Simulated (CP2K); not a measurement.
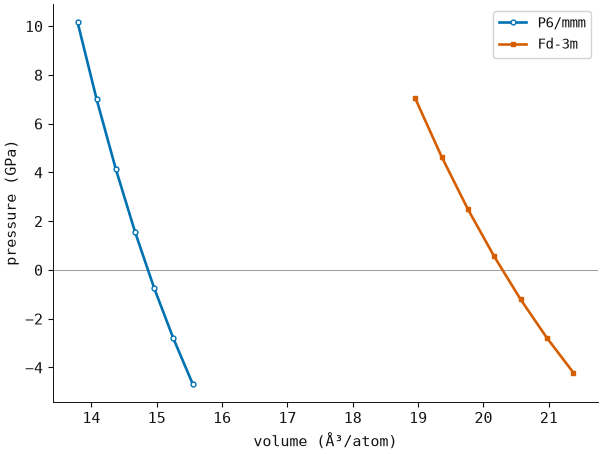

Calculation (CP2K 2026.2): DFT in Gaussian orbitals with a plane-wave density, no spin polarisation; energies at scaled volumes of the given cell, shape and fractions fixed, counted from the fit's minimum, third-order Birch-Murnaghan fit. Level: PBEsol.

occupations Fermi–Dirac; smearing width 0.05 eV; potentials GTH PBE with UZH TZVP basis; density cutoff 6123 eV.

**Figure.** Pressure against volume, with one curve for each structure, for Si.

Settings that differ: P6/mmm: k mesh 12×12×11; Fd-3m: k mesh 8×8×8.

The fitted equilibrium volumes, smallest first, are P6/mmm 14.863, Fd-3m 20.286 Å³/atom. The fitted bulk moduli, smallest first, are Fd-3m 89.9, P6/mmm 114.7 GPa. For P6/mmm, the pressure falls from 10.17 GPa at volume 13.79 Å³/atom to −4.66 GPa at 15.55 Å³/atom, and changes sign near 14.87 Å³/atom. For Fd-3m, the pressure falls from 7.04 GPa at volume 18.95 Å³/atom to −4.21 GPa at 21.37 Å³/atom, and changes sign near 20.29 Å³/atom.

Caveats: the atomic fractions, and in a volume scan the shape, are frozen while scaling, which makes layered, chain and framework solids too stiff.

Run times: of two timed runs behind this (PBEsol equation of state), the shorter needed 3.3 min of wall time and the longer 3.6 min, on one thread of Arm Neoverse V2. The hosts were shared with other jobs.
